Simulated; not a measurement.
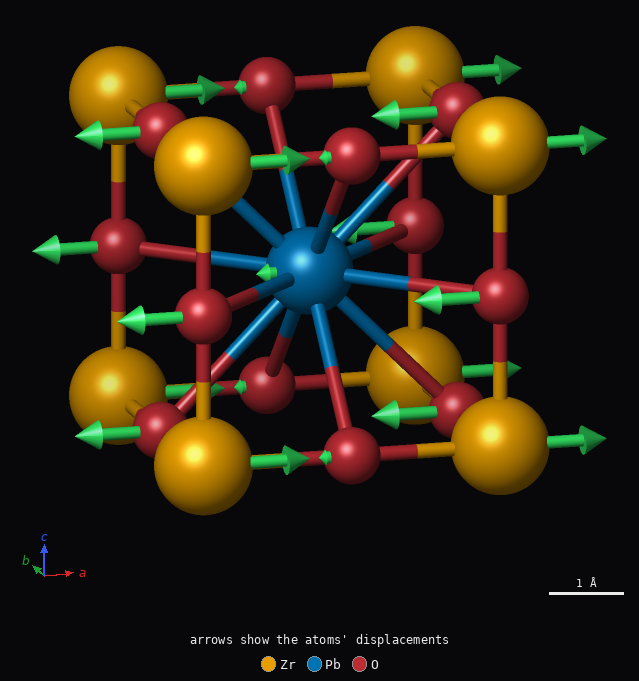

Lattice vibrations of solid ZrPbO$_{3}$, space group Pm-3m (No. 221), at the zone centre. The optical levels lie at 132i (×3), 102 (×3), 157 (×3), 482 (×3) cm⁻¹. One mode is drawn. The green arrows give the relative displacements of the atoms. Style: ball-and-stick. Shown: the cell of the calculation, slightly off an axis.

Computed with DFT PBEsol, scalar-relativistic, plane waves, PAW. Set-up: plane-wave cutoff 420 eV; k-point mesh 6 × 6 × 6; occupations gaussian; smearing width 0.05 eV; no spin polarisation.

Frequencies are those without the non-analytic (LO–TO) term.

Which of these frequencies is the drawn mode's?

The level at 157 cm⁻¹. This is the T₁u mode (triply degenerate; one member of the set is drawn), optical level 3 of 4, counted from below (1 lower level is imaginary, so the structure is unstable), infrared-active by symmetry. All motion is along a; the kinetic energy is shared as Zr 67 %, O 21 %, Pb 12 %.

Timing: the PBEsol phonon run behind this took 4.5 s of wall time on 2 threads of AMD EPYC 9R45 (Zen 5), with a peak memory of 0.5 GiB. Command: `dft run input.yaml --threads 2 --pin off --max-ram 5120MiB --backend cpu --events-out ev --progress --plain --runs-dir out`. The host was shared, and the program was a development build.
